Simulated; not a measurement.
Na2HgO2 (space group I4/mmm, No. 139). Coordinates: a calculation's input that goes back to an entry of the Crystallography Open Database (an earlier step may have relaxed or displaced it).

```yaml
crystal:
  lattice:
    - [3.46917, 0.00000, 0.00000]
    - [0.00000, 3.46917, 0.00000]
    - [0.00000, 0.00000, 13.43628]
  atoms:
    - { symbol: Na, position: [0.00000, 0.00000, 0.32372] }
    - { symbol: Na, position: [0.50000, 0.50000, 0.17628] }
    - { symbol: Hg, position: [0.00000, 0.00000, 0.00000] }
    - { symbol: O, position: [0.00000, 0.00000, 0.14831] }
    - { symbol: O, position: [0.50000, 0.50000, 0.35169] }
    - { symbol: Na, position: [0.50000, 0.50000, 0.82372] }
    - { symbol: Na, position: [0.00000, 0.00000, 0.67628] }
    - { symbol: Hg, position: [0.50000, 0.50000, 0.50000] }
    - { symbol: O, position: [0.50000, 0.50000, 0.64831] }
    - { symbol: O, position: [0.00000, 0.00000, 0.85169] }
```

Describe how the polyhedra about Na are linked (bonds: Na–O below 2.8 Å).

Na: NaO5 square pyramid, sharing edges with eight neighbours and corners with four neighbours.

They form layers of corner- and edge-sharing square pyramids parallel to (001). Their corner atoms also have Hg as close neighbours (those links are not drawn).

Centre to centre across a shared edge: 3.15 to 3.47 Å; across a shared corner: 4.91 Å.

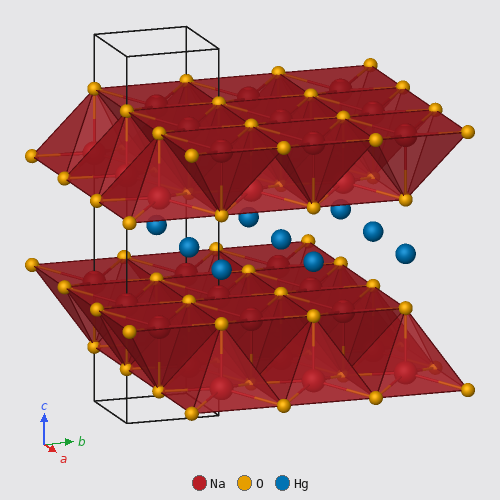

Polyhedra are drawn about Na (bonds: Na–O below 2.8 Å); other atoms are plain spheres.

The PBE single point behind this (5 atoms in its input) needed 56 s of wall time on one thread of AMD EPYC 9R45 (Zen 5). Command: `dft run input.yaml --threads 1 --pin off --max-ram 2560MiB --backend cpu --events-out ev --progress --plain --runs-dir out`. The host was shared, and the program was a development build.
